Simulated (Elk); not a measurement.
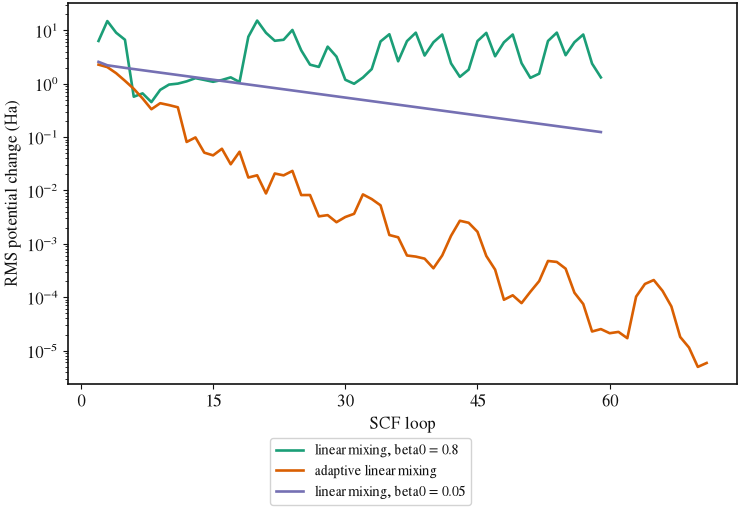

Convergence of one system under several settings.
System: DyCu (Pm-3m, 2 atoms in the cell).
Method: DFT, PBE, all-electron APW+lo, Dirac cores, scalar-relativistic bands (Elk 11.2.3, patched build); R·Gmax 8, smearing of 0.082 eV, 10×10×10 k-mesh, collinear spins.

Which runs converged, and in how many iterations?

Answer. “linear mixing, beta0 = 0.8” stopped unconverged after 60 (irregular wandering). “adaptive linear mixing” was cut off by the time limit at iteration 71 (slow but unfinished convergence). “linear mixing, beta0 = 0.05” stopped unconverged after 60 (slow but unfinished convergence).

Cost: 3 timed runs behind this (inputs of 2 atoms; all unconverged or failed) lasted 11 to 15 min of wall time each, on one thread (processor not recorded). Launch command: `OMP_NUM_THREADS=1 elk`.
